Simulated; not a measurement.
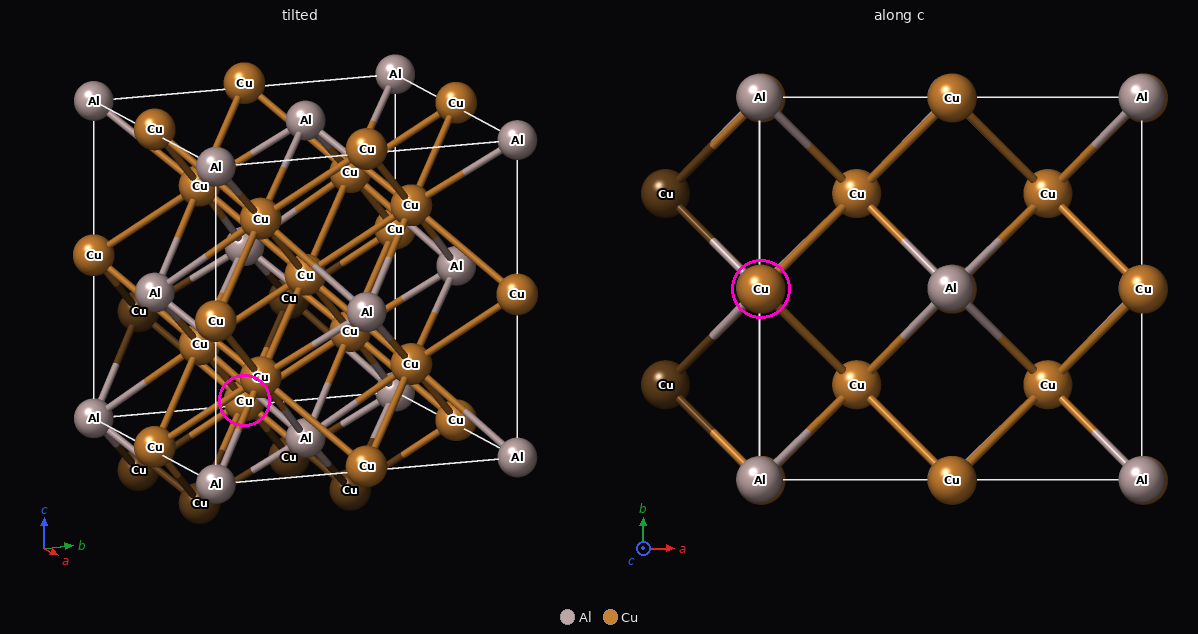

The image is a ball-and-stick drawing of a crystal, viewed slightly off an axis and along the c axis. The parallelepiped is the drawn cell (a repeat of the simulation cell). The neighbours of the ringed atom that lie outside the box are added in fainter colours.

The composition is AlCu$_{3}$.

Question: What is the topology of the bonding, in broad terms?

Answer: The bonds build a three-dimensional framework.

Question: Name the symmetric structure of which this is a distorted version.

Answer: It is a distorted form of a face-centred cubic structure, space group Fm-3m (No. 225) within 0.25 Å: D0₃ (BiF₃ or Fe₃Al type).

It goes back to a structure listed in the Materials Project. The cell was then strained or its atoms displaced on purpose. It was set up as input for a calculation with the program.

The PBE single point behind this (4 atoms in its input) was stopped at its time limit after 4.2 min of wall time on one thread (processor not recorded). The program was a development build.
